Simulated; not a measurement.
**GaN: 5 runs along one coordinate**

System: GaN (4 atoms in the cell).
Method: DFT PBEsol, scalar-relativistic, plane waves, PAW, no spin polarisation.

The 5 runs differ only in the geometry, by a strain of the cell at fixed fractional positions. Against run 3, the strain is εzz = η. The structure derives from an entry of the Crystallography Open Database.

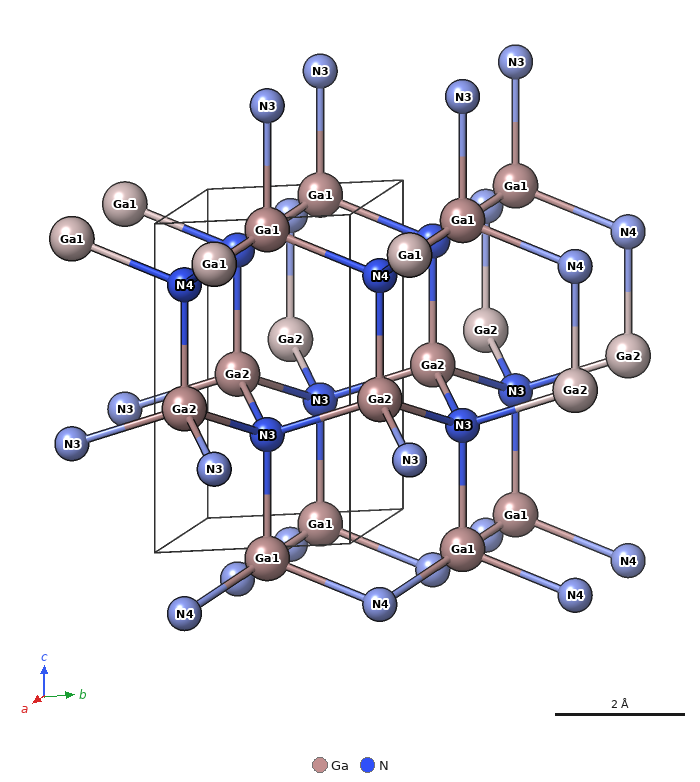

Figure 1. The structure of run 3 (ball-and-stick view of the cell of the calculation, repeated 2 × 2 × 1, seen slightly off an axis; neighbours outside the cell are drawn fainter; atoms are numbered from 1 in the order of the input).

### Input of run 3
```yaml
crystal:
  lattice:
    - [3.1348398099, 0.0, 0.0]
    - [-1.5674199049, 2.7148509121, 0.0]
    - [0.0, 0.0, 5.1854260795]
  atoms:
    - { symbol: Ga, position: [0.3333333333, 0.6666666667, 0.9991941071] }
    - { symbol: Ga, position: [0.6666666667, 0.3333333333, 0.4991941071] }
    - { symbol: "N", position: [0.3333333333, 0.6666666667, 0.3758058929] }
    - { symbol: "N", position: [0.6666666667, 0.3333333333, 0.8758058929] }
basis:
  ecutwfc: 420
kpoints:
  mp_grid: { grid: [12, 12, 6] }
hamiltonian:
  xc: pbesol
scf:
  occupations: { method: gaussian, width: 0.05 }
output:
  forces: true
  stress: true
  eigenvalues: true
```

Command:
```bash
dft run input.yaml --threads 2 --pin off --max-ram 5120MiB --backend cpu --events-out ev --progress --plain --runs-dir out
```

Run 2 differs from it as follows:
```diff
-    - [0.0, 0.0, 5.1854260795]
+    - [0.0, 0.0, 5.1076446883]
```

### Results, with one run withheld

| run | strain parameter η (%) | free energy per atom, from the lowest run given (meV) | pressure (GPa) | gap on the mesh (eV) |
| --- | --- | --- | --- | --- |
| 1 | −3.0000 | 19.80 | 13.14 | 2.31 |
| 2 | −1.5000 | ? | ? | ? |
| 3 | 0.0000 | 0.00 | 6.17 | 2.03 |
| 4 | 1.5000 | 1.40 | 3.28 | 1.88 |
| 5 | 3.0000 | 9.06 | 0.72 | 1.72 |

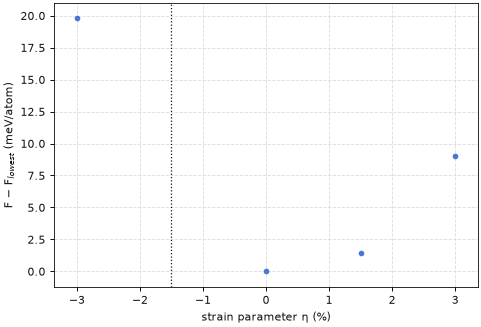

Figure 2. Free energy per atom of the runs given; the dotted line marks run 2.

What should run 2 give?

A quadratic polynomial in the coordinate, fitted to the 4 runs given, misses them by at most 0.28 meV per atom. With x = η − 0.3750, it reads F = −0.23145 − 0.57882 x + 1.584 x² (meV per atom). At run 2 it gives 6.42 meV per atom, and the run itself gives 5.81. The fit has its minimum at η = 0.5577 %. The gap on the mesh goes, without turning, from 2.31 eV in run 1 to 1.72 eV in run 5; run 2 has 2.17 eV. These are gaps of this functional on this mesh, which can miss the band edges; they aren't the measured gap.

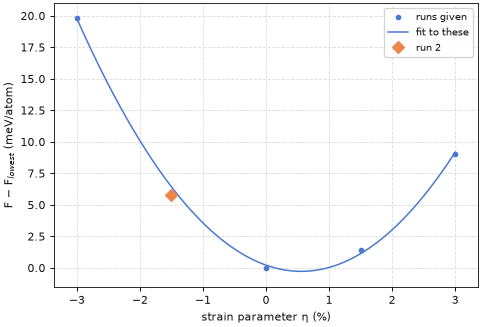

Figure 3. The fit and the withheld run.

### Output, shortened to warnings, some set-up lines, iterations and results (run 2)
```
Basis set: ecut = 420 eV, 845 PW (Γ), exchange–correlation on 48×48×72 points (8 copies of the dense FFT grid, shifted against one another)
Symmetry: 12 space group operations
k-points: 76 of 864 (time reversal used)
Initial density: superposition of atomic densities (neutral atoms: chi_scale 0, normalization atom), corrected by the library's trained network
[...]
SCF iter   1: F=—  HF=-8245.656293 eV  |F-HF|=—  |Δ(HF+E_count)|=         —  Δρ=1.26e-2  dr2=6.60e-2  ethr=1.77e-3  ⟨swp⟩=5.2  Hψ=6744  notcnv=0
SCF iter   2: F=—  HF=-8245.637341 eV  |F-HF|=—  |Δ(HF+E_count)|=   1.90e-2  Δρ=2.03e-3  dr2=1.85e-3  ethr=1.83e-4  ⟨swp⟩=2.1  Hψ=2928  notcnv=0
SCF iter   3: F=—  HF=-8245.637061 eV  |F-HF|=—  |Δ(HF+E_count)|=   2.80e-4  Δρ=8.79e-4  dr2=2.36e-4  ethr=5.14e-6  ⟨swp⟩=2.0  Hψ=2088  notcnv=0
SCF iter   4: F=—  HF=-8245.637069 eV  |F-HF|=—  |Δ(HF+E_count)|=   8.59e-6  Δρ=1.09e-4  dr2=6.12e-6  ethr=6.57e-7  ⟨swp⟩=2.0  Hψ=3040  notcnv=0
SCF iter   5: F=—  HF=-8245.637056 eV  |F-HF|=—  |Δ(HF+E_count)|=   1.28e-5  Δρ=1.01e-4  dr2=2.25e-6  ethr=1.70e-8  ⟨swp⟩=2.0  Hψ=3040  notcnv=0
SCF iter   6: F=-8245.637055 eV  HF=-8245.637055 eV  |F-HF|=2.27e-8  |Δ(HF+E_count)|=   8.93e-7  Δρ=1.87e-5  dr2=9.30e-8  ethr=2.78e-10  ⟨swp⟩=3.0  Hψ=7616  notcnv=0
SCF 1 converged in 6 iterations: F = -8245.637055 eV  dr2 = 9.30e-8
SCF converged after 6 iterations
Free energy (F): -8245.637055 eV
Harris-Foulkes:  -8245.637055 eV  (|F-HF|=2.27e-8)
Internal energy: -8245.637055 eV  (E = F + TS)
E sigma→0 (E₀):  -8245.637055 eV
Fermi energy:    11.422068 eV
--- Per-component energies (eV) ---
  E_band       = 9.320655
  E_kinetic    = 497.478757
  E_local      = -3825.830549  (includes V_loc(G=0)·N_el)
  E_nonlocal   = 951.385934
  E_hartree    = 1764.808128
  E_xc         = -256.916553
  E_vxc        = -269.720437  (∫ρ·V_xc dr)
  E_paw        = -4151.785588  (= ΣΔE_a)
  E_vpaw       = -873.600912  (= ΣTr[D̂ρ^β])
  E_aug_tail   = 0.000035  (compensation charges beyond the density's cutoff)
  E_ewald      = -3226.559373
  E_core_change = 1.782153  (= ΣΔE_core)
  E_smearing   = -0.000000  (= −TS)
  E_closure    = -0.000000  (closes the sum)
  Σ components = -8245.637055   (vs F -8245.637055, Δ=0.00e0)
--- Forces (eV/Å), atoms counted from 1 ---
  atom   1  Ga     0.00000000    -0.00000000     0.00968698
  atom   2  Ga    -0.00000000     0.00000000     0.00968698
  atom   3  N      0.00000000     0.00000000    -0.00969517
  atom   4  N     -0.00000000    -0.00000000    -0.00969517
  max |Σ_I F_I| component: 1.64e-5 eV/Å
--- Stress (GPa, compression-positive) ---
        9.462503       0.000000      -0.000000
        0.000000       9.462503       0.000000
       -0.000000      -0.000000       9.408388
  P = ⅓ Tr σ = 9.4445 GPa (94.445 kbar)
```

Time and hardware: 5 timed runs behind this (PBEsol single point; inputs of 4 atoms) needed 4.6 to 5.9 s of wall time each (median 5.7 s), on 2 threads of Intel Xeon at 2.7 GHz. The hosts were shared with other jobs. The program was a development build.
